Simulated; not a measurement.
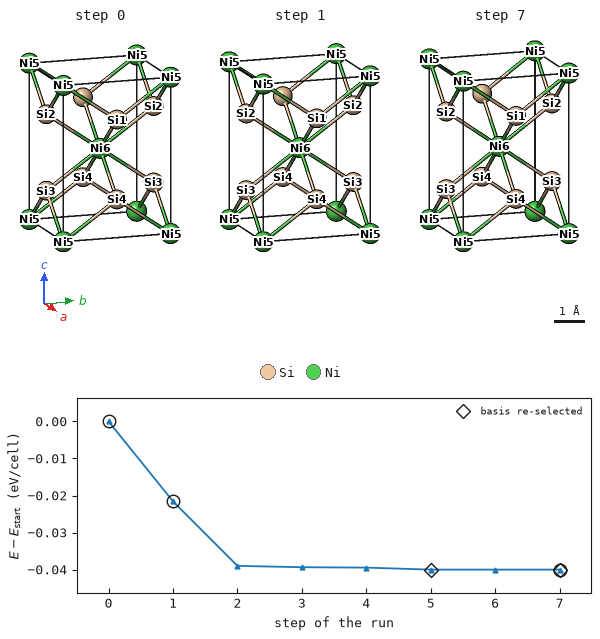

Frames of a relaxation of a crystal of Si$_{2}$Ni (set up in Immm), marked on the history of the run. A ball-and-stick model of the cell of the calculation, seen slightly off an axis.

Case: uniaxial strain along a of -6.0 %; b, c and atoms relaxed.

Theory: DFT PBEsol, scalar-relativistic, plane waves, PAW.

The input:
```yaml
crystal:
  lattice:
    - [2.5339529425, 2.5339529425, 0.0]
    - [-2.7361300389, 2.7361300389, 0.0]
    - [0.0, 0.0, 5.4722600779]
  atoms:
    - { symbol: Si, position: [0.0, 0.5, 0.7554639759] }
    - { symbol: Si, position: [0.5, 0.0, 0.7445360241] }
    - { symbol: Si, position: [0.5, 0.0, 0.2554639759] }
    - { symbol: Si, position: [0.0, 0.5, 0.2445360241] }
    - { symbol: Ni, position: [0.0, 0.0, 0.0] }
    - { symbol: Ni, position: [0.5, 0.5, 0.5] }
basis:
  ecutwfc: 420
kpoints:
  mp_grid: { grid: [10, 10, 8] }
hamiltonian:
  xc: pbesol
scf:
  occupations: { method: gaussian, width: 0.1 }
output:
  forces: true
  stress: true
  eigenvalues: true
  write_density: true
  write_potential: true
  elf: true
  volumetric_format: npy
relax:
  adjacent_minimum: "off"
  f_tol: 0.008
  max_steps: 40
  cell: { stress_tol: 0.015, fix: [a, angles] }
```

Launched with:
```bash
dft run input.yaml --threads 1 --pin off --max-ram 2560MiB --backend cpu --events-out ev --progress --plain --runs-dir out
```

> What happens along the run?

The largest moves relative to the cell, 0.017 Å, are those of Si1, Si2, Si3 and Si4. Si3 goes along +c. Ni stays in place. Cell: a unchanged at 3.584 Å, b 3.869 → 3.808 Å (−1.6 %), c 5.472 → 5.622 Å (+2.7 %). Volume +1.1 %. Some distances before and after: Si1–Ni6 2.273 → 2.307 Å, Si1–Ni5 2.352 → 2.339 Å. Among the angles between lasting bonds that change: Ni5–Si2–Ni5 104.1° → 101.9°. The space group stays Immm (No. 71). Over 5 accepted moves (7 points after the start) the energy falls by 40.0 meV per cell of the calculation. Largest force component: 0.31 eV/Å at the start, under 0.0001 eV/Å at the end. The pressure goes from 5.98 to 3.72 GPa. At 2 points the geometry stayed and the basis and grid were re-selected for the new cell (energy shift of 0.5 meV per cell of the calculation at most each time). Energy changes below include the shifts from bases selected anew. From step 0 to 1: volume +0.5 %, energy −21.6 meV per cell of the calculation. From step 1 to 7: volume +0.6 %, energy −18.4 meV per cell of the calculation.

| step | E − E(0), meV/atom | largest force component, eV/Å | pressure, GPa | volume, Å³/atom | note |
| --- | --- | --- | --- | --- | --- |
| 0 | 0.00 | 0.3085 | 5.98 | 12.647 |  |
| 1 | -3.60 | 0.1941 | 4.86 | 12.716 |  |
| 2 | -6.50 | 0.0343 | 4.16 | 12.753 |  |
| 3 | -6.56 | 0.0010 | 3.51 | 12.801 |  |
| 4 | -6.58 | 0.0006 | 3.73 | 12.785 |  |
| 5 | -6.67 | 0.0003 | 3.74 | 12.785 | same geometry, new basis |
| 6 | -6.67 | 0.0000 | 3.72 | 12.786 |  |
| 7 | -6.67 | 0.0000 | 3.72 | 12.786 | same geometry, new basis |

Time and hardware: the PBEsol cell relaxation behind this (6 atoms in its input) took 3.5 min (wall time) on one thread of Intel Xeon Platinum 8375C (Ice Lake), with a peak memory of 0.65 GiB. The host was shared with other jobs. The program was a development build.
